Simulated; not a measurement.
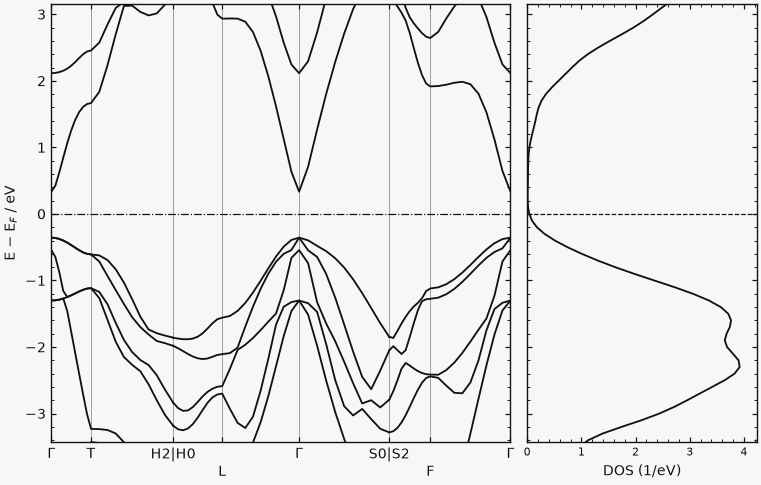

Band structure and density of states. Energies are counted from the Fermi level. The DOS curve is built from the levels of the k mesh with Gaussians 0.55 eV wide, which also blur the band edges; ripples of that width can come from the mesh.

Question: Which of these calculations gave it?
A. NiAs-type ZrC, space group P6_3/mmc, 4 atoms in the cell (a = 3.391 Å, c = 5.290 Å (hexagonal axes)); PBEsol
B. fcc Zn, space group Fm-3m, 1 atom in the primitive cell (cubic a = 3.930 Å); revPBE
C. B6Si, space group Pm-3m, 7 atoms in the cell (cubic a = 4.130 Å); PBE
D. ZnCdSe2, space group R3m, 4 atoms in the primitive cell, relaxed with r2SCAN (a = 4.159 Å, c = 20.590 Å (hexagonal axes)); PBE

Answer: D. A semiconductor. The gap along this path is 0.69 eV and direct: both edges lie at Γ. Two bands meet at the valence-band top at Γ: it is doubly degenerate (spin aside). The next level lies only 0.19 eV lower. The direct gaps are 0.69 eV at Γ, 2.27 eV at T and 4.49 eV at L. A rhombohedral lattice: the path Γ–T–H2|H0–L–Γ–S0|S2–F–Γ runs through the special points of its Brillouin zone.

Level of theory: PBE, built-in PAW set, no spin polarisation, no spin-orbit coupling, 8×8×8 k mesh, 420 eV cutoff, Fermi-Dirac smearing of 0.02 eV.

Spin-orbit coupling is left out, which matters for Se. LDA, GGA and most meta-GGA functionals understate gaps. The cell comes from a database of computed structures, and whether it is the stable form of this composition wasn't checked. In reduced coordinates of the cell that was run, L is (0.5, 0, 0) and F is (0.5, 0.5, 0).

Timing: 4 timed runs behind this needed 1.1 to 15 s of wall time each, on 2 to 4 threads of Arm Neoverse V1 or Arm Neoverse V2. For example: revPBE band structure, 1.1 s on 2 threads; PBE band structure (4 atoms), 15 s on 2 threads; PBEsol band structure (4 atoms), 15 s on 2 threads. Launch command of the longest: `dft run input.yaml --threads 2 --pin off --max-ram 8192MiB --backend cpu --events-out ev --progress --plain --runs-dir out`. This isn't a like-for-like benchmark. The hosts were shared, and the program was a development build.
